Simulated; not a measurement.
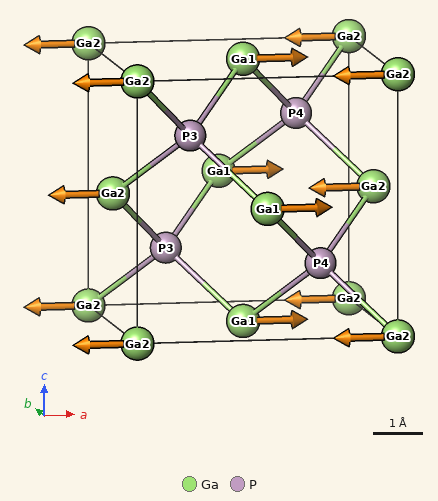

Lattice vibrations of solid GaP, space group F-43m (No. 216), at the zone centre of a doubled cell. The levels lie at 104 (×2), 243, 345 (×2), 350 (×3), 353 cm⁻¹. One mode is drawn. The orange arrows give the relative displacements of the atoms. Style: ball-and-stick. Shown: the conventional cell (2 times the calculation's cell), slightly off an axis. Lengths and directions refer to the drawn axes.

Theory: DFT LDA, scalar-relativistic, plane waves, PAW. Settings: plane-wave cutoff 420 eV; k-point mesh 8 × 8 × 6; occupations gaussian; smearing width 0.05 eV; no spin polarisation.

Frequencies are those without the non-analytic (LO–TO) term.

To which level does it belong?

The level at 243 cm⁻¹. This is a non-degenerate mode, level 2 of 5, counted from below (the three translations aside). The P atoms stay at rest; atoms of one kind move against one another, with no net shift of their sublattice. It changes sign from one half of the doubled cell to the other: it belongs to the zone boundary, q = (0, 1/2, 1/2) in the reciprocal vectors of the undoubled cell.

The LDA phonon run behind this took 20 s (wall time) on 2 threads of Intel Xeon 6975P-C (Granite Rapids), with a peak memory of 0.61 GiB. Launch command: `dft run input.yaml --threads 2 --pin off --max-ram 5120MiB --backend cpu --events-out ev --progress --plain --runs-dir out`. The host was shared, and the program was a development build.
